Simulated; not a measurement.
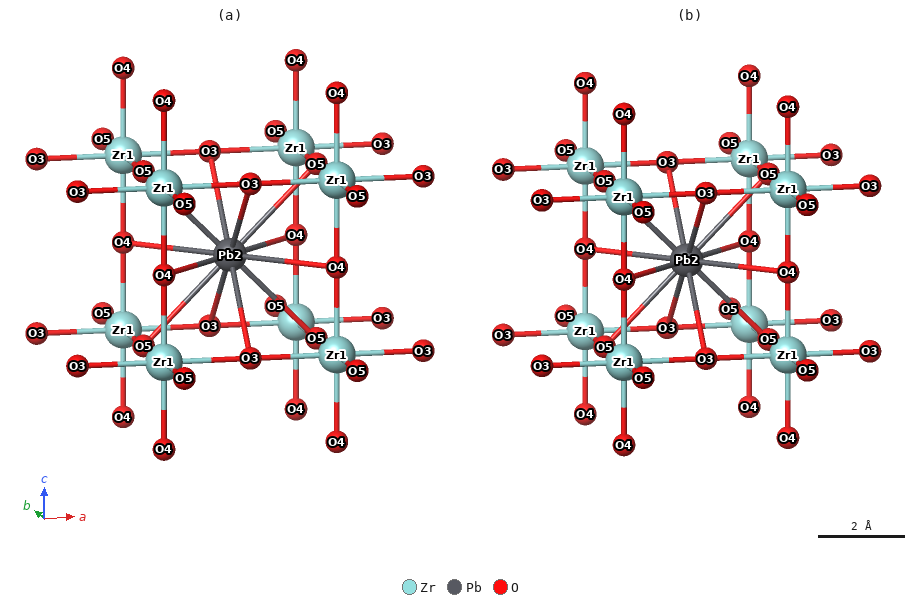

Left: a crystal of ZrPbO3 (built on the database structure type) at its r2SCAN-relaxed geometry. Right: the same structure after one change, at the same scale. A ball-and-stick model of the cell of the calculation, seen slightly off an axis.

Level of theory: DFT, HSE06, plane waves, PAW. (plane-wave cutoff 420 eV; k-point mesh 4 × 4 × 4; occupations fixed; no spin polarisation)

What was changed?

All lengths are scaled by −5.1 % (volume −14.6 %). The atoms were relaxed with r2SCAN under that strain, and this is a single point on that geometry.

What does the change do?

Near-neighbour distances before and after: O–Pb 2.941 → 2.790 Å, O–Zr 2.080 → 1.973 Å. The space group stays Pm-3m (No. 221). The energy rises by 196 meV per atom. Pressure: −1.2 GPa before, 36.0 GPa after. All forces vanish by symmetry. The band gap goes from 3.48 to 3.43 eV.

Time and hardware: of two timed runs behind this (HSE06 single point; inputs of 5 atoms), the shorter took 35 s of wall time and the longer 40 s, on 4 threads of Intel Xeon Platinum 8259CL (Skylake/Cascade Lake). The hosts were shared with other jobs. The program was a development build.
